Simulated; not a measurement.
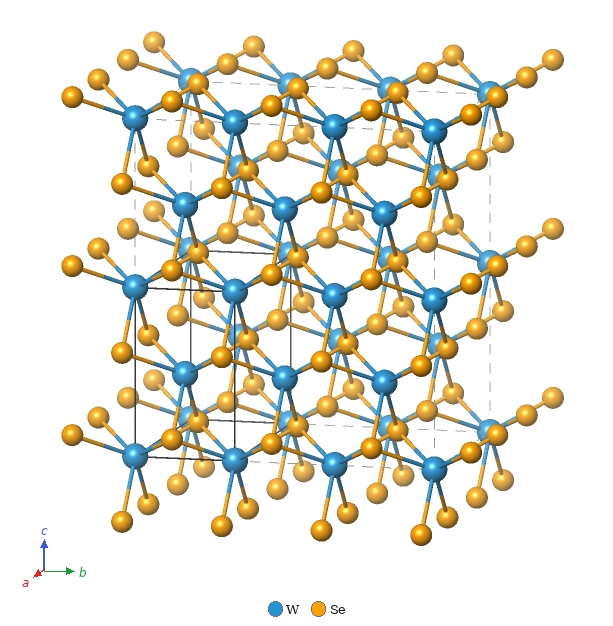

We look at a ball-and-stick model of the crystal slightly off an axis. A 1×3×2 array of cells is drawn; the conventional unit cell has the solid edges. Some atoms of the next cells are drawn as well.

WSe2, space group Amm2 (No. 38), a = 7.18 Å, b = 3.30 Å, c = 5.50 Å, α = 90.00°, β = 90.00°, γ = 90.00°.

Calculation details: unnamed code, DFT, r2SCAN, plane waves, PAW; plane-wave cutoff 500 eV, k-points about 0.22 Å⁻¹ apart, no spin polarisation.

Predict the gap.

A semiconductor at this level, with a gap of 1.39 eV, indirect; the smallest direct gap is 1.92 eV.

Give the pressure and its sign.

The computed pressure is 4.5 GPa (compressed: it would expand). The stress isn't hydrostatic: its largest component is 9.2 GPa in size.

It goes back to a structure listed in the Materials Project. The cell was then strained or its atoms displaced on purpose. It went into a calculation with the program.

At this level of theory the cell isn't at rest (compressed, at 4 GPa), so its distances can differ from those at equilibrium, the more so the softer the solid.

The r2SCAN single point behind this (3 atoms in its input) took 26 s of wall time on 4 threads of Arm Neoverse N1, with a peak memory of 0.67 GiB. The command was `dft run input.yaml --threads 4 --pin off --max-ram 5529MiB --backend cpu --events-out ev --progress --plain --runs-dir out`. The host was shared, and the program was a development build.
